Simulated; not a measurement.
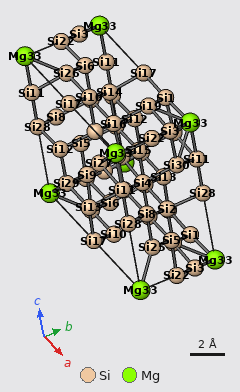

This is the input geometry for a relaxation of a defect cell of composition MgSi32 (cell charge +1). A ball-and-stick model of the cell of the calculation, seen slightly off an axis.

Case: Mg interstitial, charge +1, atoms relaxed at the host's cell.

All numbers below come from DFT PBEsol, scalar-relativistic, plane waves, PAW.

(plane-wave cutoff 420 eV; k-point mesh 3 × 3 × 3; occupations gaussian; smearing width 0.02 eV; collinear spin; atoms relaxed in a fixed cell; force threshold 0.025 eV/Å; at most 45 steps)

```
CELL_PARAMETERS angstrom
5.43383 5.43383 5.43383
-5.43383 5.43383 -5.43383
-5.43383 -5.43383 5.43383
ATOMIC_POSITIONS crystal
Si 0.73207 0.99363 0.99573
Si 0.74653 0.74744 0.24875
Si 0.99837 0.73094 0.99933
Si 0.75008 0.49821 0.49849
Si 0.99894 0.50077 0.25227
Si 0.25164 0.50079 0.99987
Si 0.74652 0.24876 0.74772
Si 0.99924 0.25211 0.50123
Si 0.26414 0.26623 0.26532
Si 0.50023 0.25217 0.00002
Si 0.99752 0.00397 0.73343
Si 0.25157 0.99942 0.50090
Si 0.50032 0.99989 0.25237
Si 0.24763 0.74740 0.74746
Si 0.49796 0.75102 0.49891
Si 0.49785 0.49875 0.75120
Si 0.48583 0.99972 0.99991
Si 0.49895 0.74986 0.24999
Si 0.74790 0.74716 0.00061
Si 0.51226 0.51296 0.51318
Si 0.74898 0.49981 0.24987
Si 0.99928 0.48644 0.00003
Si 0.49877 0.24979 0.74990
Si 0.74922 0.24963 0.50003
Si 0.99425 0.25222 0.25516
Si 0.25253 0.24903 0.00035
Si 0.74861 0.00376 0.74928
Si 0.99928 0.99964 0.48666
Si 0.25251 0.00157 0.25173
Si 0.99216 0.74456 0.74538
Si 0.24909 0.74952 0.49994
Si 0.24908 0.49994 0.74991
Mg 0.99940 0.00047 0.00117
```

Where does the relaxation end?

Answer. Si30 moves most: 0.054 Å roughly along +a. Largest moves by element: Si 0.054 Å, Mg 0.010 Å. The lattice vectors keep their values. Near-neighbour distances that change, for instance: Si14–Si30 2.389 → 2.338 Å, Si1–Si19 2.388 → 2.429 Å, Si11–Si30 2.466 → 2.429 Å, Si8–Si25 2.301 → 2.338 Å. Among the angles between lasting bonds that change: Si17–Si1–Si25 109.0° → 112.0°, Si19–Si1–Si27 109.0° → 106.8°, Si1–Si25–Si9 112.6° → 114.8°. The energy falls by 84.4 meV per cell of the calculation in 2 accepted moves (3 points after the start). Largest force component: 0.63 eV/Å at the start, 0.014 eV/Å at the end. 1 step only repeated the SCF at the same geometry. The program noted that the starting moments weren't kept. The run took 5.3 min on 4 threads of Intel(R) Xeon(R) Processor @ 2.70GHz (shared host), peak memory 2.5 GiB.

After the run, drawn alike:

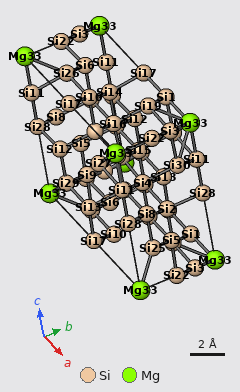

Limits of the set-up: the cell is charged, on a uniform background, and energies carry no finite-size correction.
